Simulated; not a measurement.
**W2N3: 6 runs along one coordinate**

System: W2N3 (P1, 10 atoms in the cell).
Method: DFT PBEsol, scalar-relativistic, plane waves, PAW, no spin polarisation.

The 6 runs differ only in the geometry, by a strain of the cell at fixed fractional positions. Against run 4, the strain is εyy = −0.02 η, εyz = η and εzz = −0.02 η. The structure derives from a Materials Project entry.

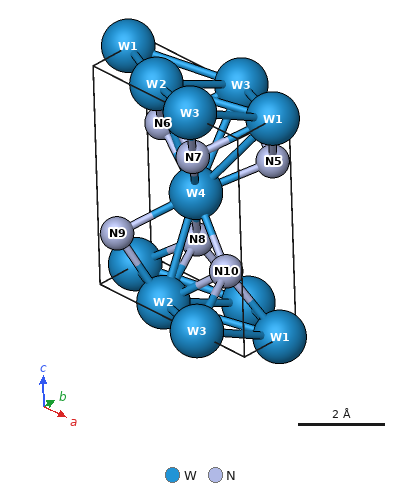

Figure 1. The structure of run 4 (ball-and-stick view of the cell of the calculation, seen slightly off an axis; atoms are numbered from 1 in the order of the input). An atom can appear more than once, as a periodic image.

## Input of run 4
```yaml
crystal:
  lattice:
    - [2.489046465, -4.2828982677, -0.0794151633]
    - [2.489046465, 4.2829316237, 0.0811941471]
    - [-1.6743752833, 0.09459147, 5.0448783974]
  atoms:
    - { symbol: W, position: [0.0058626755, 0.6691603395, 0.0083405955] }
    - { symbol: W, position: [0.3231374554, 0.3231374554, 0.984006943] }
    - { symbol: W, position: [0.6691603395, 0.0058626755, 0.0083405955] }
    - { symbol: W, position: [0.5083600199, 0.5083600199, 0.5231040776] }
    - { symbol: "N", position: [0.9082678698, 0.9082678698, 0.7494858578] }
    - { symbol: "N", position: [0.2523386235, 0.5883776501, 0.7471516878] }
    - { symbol: "N", position: [0.5883776501, 0.2523386235, 0.7471516878] }
    - { symbol: "N", position: [0.4195896971, 0.736173463, 0.2507439145] }
    - { symbol: "N", position: [0.0960692063, 0.0960692063, 0.2529307061] }
    - { symbol: "N", position: [0.736173463, 0.4195896971, 0.2507439145] }
basis:
  ecutwfc: 420
kpoints:
  mp_grid: { grid: [10, 10, 8] }
hamiltonian:
  xc: pbesol
scf:
  occupations: { method: gaussian, width: 0.15 }
output:
  forces: true
  stress: true
  eigenvalues: true
```

Command:
```bash
dft run input.yaml --threads 2 --pin off --max-ram 5120MiB --backend cpu --events-out ev --progress --plain --runs-dir out
```

Lattice vectors (Å) and fractional positions of run 4:
```
   2.489046   -4.282898   -0.079415
   2.489046    4.282932    0.081194
  -1.674375    0.094591    5.044878
W   0.005863  0.669160  0.008341
W   0.323137  0.323137  0.984007
W   0.669160  0.005863  0.008341
W   0.508360  0.508360  0.523104
N   0.908268  0.908268  0.749486
N   0.252339  0.588378  0.747152
N   0.588378  0.252339  0.747152
N   0.419590  0.736173  0.250744
N   0.096069  0.096069  0.252931
N   0.736173  0.419590  0.250744
```

Run 2 differs from it as follows:
```diff
-    - [2.489046465, -4.2828982677, -0.0794151633]
-    - [2.489046465, 4.2829316237, 0.0811941471]
-    - [-1.6743752833, 0.09459147, 5.0448783974]
+    - [2.489046465, -4.2829282881, 0.0651332161]
+    - [2.489046465, 4.2829016033, -0.0633542323]
+    - [-1.6743752833, -0.075673176, 5.0448783974]
```

## Results, with one run withheld

```tsv
run	strain parameter η (%)	free energy per atom, from the lowest run given (meV)	pressure (GPa)
1	−4.8767	29.05	1.56
2	−3.3762	?	?
3	−1.1254	0.00	0.10
4	0.0000	10.16	0.61
5	0.3751	15.49	0.88
6	0.7503	21.78	1.19
```

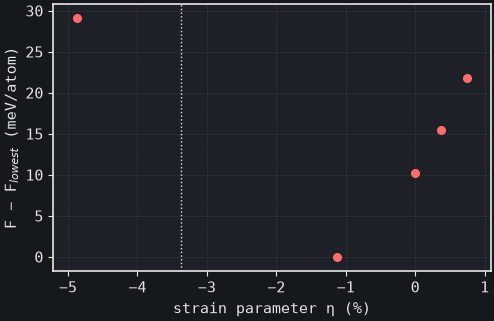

Figure 2. Free energy per atom of the runs given; the dotted line marks run 2.

Fit the runs given and predict run 2.

A cubic polynomial in the coordinate, fitted to the 5 runs given, misses them by under 0.01 meV per atom. With x = η + 0.9753, it reads F = 0.85141 + 6.1908 x + 3.4407 x² + 0.00032424 x³ (meV per atom). At run 2 it gives 5.82 meV per atom, and the run itself gives 5.81. The fit has its minimum at η = −1.8751 %.

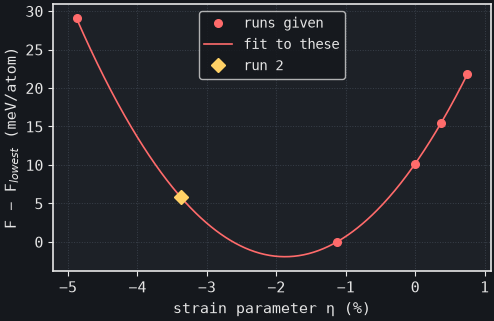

Figure 3. The fit and the withheld run.

## Output, shortened to warnings, some set-up lines, iterations and results (run 2)
```
Basis set: ecut = 420 eV, 2089 PW (Γ), exchange–correlation on 72×72×72 points (8 copies of the dense FFT grid, shifted against one another)
Symmetry: 1 space group operations
k-points: 404 of 800 (time reversal used)
Initial density: superposition of atomic densities (neutral atoms: chi_scale 0, normalization atom), corrected by the library's trained network
[...]
SCF iter   1: F=—  HF=-43303.273005 eV  |F-HF|=—  |Δ(HF+E_count)|=         —  Δρ=2.41e-2  dr2=9.83e-1  ethr=1.77e-3  ⟨swp⟩=7.1  Hψ=87494  notcnv=0
SCF iter   2: F=—  HF=-43303.111712 eV  |F-HF|=—  |Δ(HF+E_count)|=   1.61e-1  Δρ=6.92e-3  dr2=6.81e-2  ethr=1.14e-3  ⟨swp⟩=2.6  Hψ=33944  notcnv=0  defer=1025
SCF iter   3: F=—  HF=-43303.105154 eV  |F-HF|=—  |Δ(HF+E_count)|=   6.56e-3  Δρ=3.14e-3  dr2=9.99e-3  ethr=7.92e-5  ⟨swp⟩=2.2  Hψ=27579  notcnv=0  defer=1025
SCF iter   4: F=—  HF=-43303.104096 eV  |F-HF|=—  |Δ(HF+E_count)|=   1.06e-3  Δρ=1.10e-3  dr2=1.65e-3  ethr=1.16e-5  ⟨swp⟩=2.3  Hψ=30587  notcnv=0  defer=1025
SCF iter   5: F=—  HF=-43303.103804 eV  |F-HF|=—  |Δ(HF+E_count)|=   2.92e-4  Δρ=2.70e-4  dr2=1.60e-4  ethr=1.92e-6  ⟨swp⟩=2.2  Hψ=31074  notcnv=0  defer=1025
SCF iter   6: F=—  HF=-43303.103787 eV  |F-HF|=—  |Δ(HF+E_count)|=   1.74e-5  Δρ=9.72e-5  dr2=1.34e-5  ethr=1.86e-7  ⟨swp⟩=2.1  Hψ=30420  notcnv=0  defer=1025
SCF iter   7: F=—  HF=-43303.103857 eV  |F-HF|=—  |Δ(HF+E_count)|=   6.98e-5  Δρ=6.50e-5  dr2=6.82e-6  ethr=1.56e-8  ⟨swp⟩=2.0  Hψ=32355  notcnv=0  defer=1025
SCF iter   8: F=—  HF=-43303.103856 eV  |F-HF|=—  |Δ(HF+E_count)|=   6.88e-7  Δρ=1.67e-5  dr2=3.26e-7  ethr=7.93e-9  ⟨swp⟩=2.0  Hψ=29973  notcnv=0  defer=1025
SCF iter   9: F=-43303.103856 eV  HF=-43303.103856 eV  |F-HF|=4.15e-9  |Δ(HF+E_count)|=   8.88e-8  Δρ=5.35e-6  dr2=4.36e-8  ethr=1.16e-10  ⟨swp⟩=12.2  Hψ=99161  notcnv=0
SCF 1 converged in 9 iterations: F = -43303.103856 eV  dr2 = 4.36e-8
SCF converged after 9 iterations
Free energy (F): -43303.103856 eV
Harris-Foulkes:  -43303.103856 eV  (|F-HF|=4.15e-9)
Internal energy: -43303.100213 eV  (E = F + TS)
E sigma→0 (E₀):  -43303.102034 eV
Entropy (-TS):   -0.003644 eV (-0.364 meV/atom)
Fermi energy:    16.973275 eV
--- Per-component energies (eV) ---
  E_band       = -482.612832
  E_kinetic    = 2589.440329
  E_local      = -4791.445565  (includes V_loc(G=0)·N_el)
  E_nonlocal   = 280.362732
  E_hartree    = 1736.318614
  E_xc         = -1420.126638
  E_vxc        = -1413.070617  (∫ρ·V_xc dr)
  E_paw        = -34476.427433  (= ΣΔE_a)
  E_vpaw       = -620.535441  (= ΣTr[D̂ρ^β])
  E_aug_tail   = 0.000353  (compensation charges beyond the density's cutoff)
  E_ewald      = -7222.278366
  E_core_change = 1.055762  (= ΣΔE_core)
  E_smearing   = -0.003644  (= −TS)
  E_closure    = 0.000000  (closes the sum)
  Σ components = -43303.103856   (vs F -43303.103856, Δ=0.00e0)
--- Forces (eV/Å), atoms counted from 1 ---
  atom   1  W      0.01138530    -0.03347622    -0.13634741
  atom   2  W     -0.04562678    -0.16043282    -0.00094014
  atom   3  W     -0.05268407    -0.02721922     0.15424479
  atom   4  W      0.00766731    -0.11905796    -0.00934416
  atom   5  N      0.02248918    -0.36401641    -0.00842170
  atom   6  N     -0.19848273    -0.10545509     0.20575648
  atom   7  N      0.19370890    -0.13849890    -0.21350898
  atom   8  N     -0.03218348     0.32806628     0.18518047
  atom   9  N      0.01306090     0.32617295     0.01589580
  atom  10  N      0.08066323     0.29392571    -0.19238668
  max |Σ_I F_I| component: 1.28e-4 eV/Å
--- Stress (GPa, compression-positive) ---
        0.279183      -0.482405      -0.063694
       -0.482405       0.478182       7.680203
       -0.063694       7.680203       0.418362
  P = ⅓ Tr σ = 0.3919 GPa (3.919 kbar)
```

Notes: Spin–orbit coupling is left out, which matters for W.

Cost: 6 timed runs behind this (PBEsol single point; inputs of 10 atoms) took 1.7 to 1.8 min of wall time each (median 1.8 min), on 2 threads of Intel Xeon Platinum 8259CL (Skylake/Cascade Lake). The hosts were shared, so the times are rough. The program was a development build.
